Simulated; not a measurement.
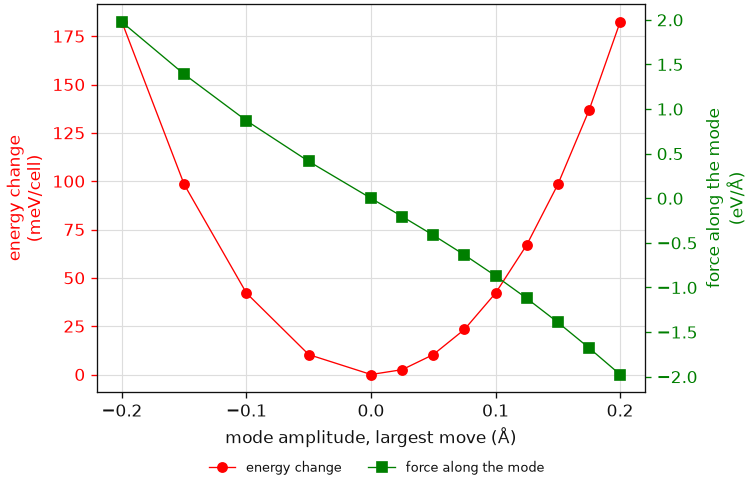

The figure shows the energy change and force along the mode against mode amplitude for TaN, space group Fm-3m (No. 225).

Starting cell:
```yaml
crystal:
  lattice:
    - [0.00000, 2.20863, 2.20863]
    - [2.20863, 0.00000, 2.20863]
    - [2.20863, 2.20863, 0.00000]
  atoms:
    - { symbol: Ta, position: [0.50000, 0.50000, 0.50000] }
    - { symbol: N, position: [0.00000, 0.00000, 0.00000] }
```

Displacement pattern for amplitude 1 (x, y, z for each atom, in the order of the cell):
```csv
atom,x,y,z
Ta1,-0.04,-0.04,-0.04
N2,0.58,0.58,0.58
```

Computed with an electronic-structure code: a normal mode of the cell frozen into a crystal at growing amplitude, by plane-wave density functional theory with PAW datasets, free energies less that of the undisturbed cell; scalar-relativistic. Level: PBE, no spin polarisation.

```
       setting                   value
   wave cutoff                  420 eV
        k mesh                24×24×24
   occupations                Gaussian
smearing width                 0.15 eV
       k shift  (0, 0, 0) (mesh steps)
         start                 relaxed
```

The points at mode amplitude −0.15, −0.05, 0.1 and 0.2 follow from computed ones by symmetry.

Is the given structure stable along this path?

Yes: the energy rises on both sides of the starting structure, which is therefore a minimum along this path.

What does the force along the mode do across the range?

It falls from 1.98 eV/Å at mode amplitude −0.200 Å to −1.98 eV/Å at 0.200 Å, and changes sign near 0.000 Å.

The computed values:

```json
{"mode amplitude, largest move (Å)": "-0.200", "energy change (meV/cell)": "182.3", "force along the mode (eV/Å)": "1.98"}
{"mode amplitude, largest move (Å)": "-0.150", "energy change (meV/cell)": "98.3", "force along the mode (eV/Å)": "1.39"}
{"mode amplitude, largest move (Å)": "-0.100", "energy change (meV/cell)": "42.1", "force along the mode (eV/Å)": "0.87"}
{"mode amplitude, largest move (Å)": "-0.050", "energy change (meV/cell)": "10.3", "force along the mode (eV/Å)": "0.41"}
{"mode amplitude, largest move (Å)": "0.000", "energy change (meV/cell)": "0.0", "force along the mode (eV/Å)": "0.00"}
{"mode amplitude, largest move (Å)": "0.025", "energy change (meV/cell)": "2.5", "force along the mode (eV/Å)": "-0.20"}
{"mode amplitude, largest move (Å)": "0.050", "energy change (meV/cell)": "10.3", "force along the mode (eV/Å)": "-0.41"}
{"mode amplitude, largest move (Å)": "0.075", "energy change (meV/cell)": "23.3", "force along the mode (eV/Å)": "-0.63"}
{"mode amplitude, largest move (Å)": "0.100", "energy change (meV/cell)": "42.1", "force along the mode (eV/Å)": "-0.87"}
{"mode amplitude, largest move (Å)": "0.125", "energy change (meV/cell)": "67.0", "force along the mode (eV/Å)": "-1.12"}
{"mode amplitude, largest move (Å)": "0.150", "energy change (meV/cell)": "98.3", "force along the mode (eV/Å)": "-1.39"}
{"mode amplitude, largest move (Å)": "0.175", "energy change (meV/cell)": "136.6", "force along the mode (eV/Å)": "-1.68"}
{"mode amplitude, largest move (Å)": "0.200", "energy change (meV/cell)": "182.3", "force along the mode (eV/Å)": "-1.98"}
```

Cost: 9 of the runs behind this (PBE single point; inputs of 2 atoms) took 3 to 29 s of wall time each (median 22 s), on 1 to 2 threads of AMD EPYC 9R45 (Zen 5) or Intel Xeon Platinum 8259CL (Skylake/Cascade Lake). Launch command of the longest: `dft run input.yaml --threads 2 --pin off --max-ram 5120MiB --backend cpu --events-out ev --progress --plain --runs-dir out`. The hosts were shared, and the program was a development build.
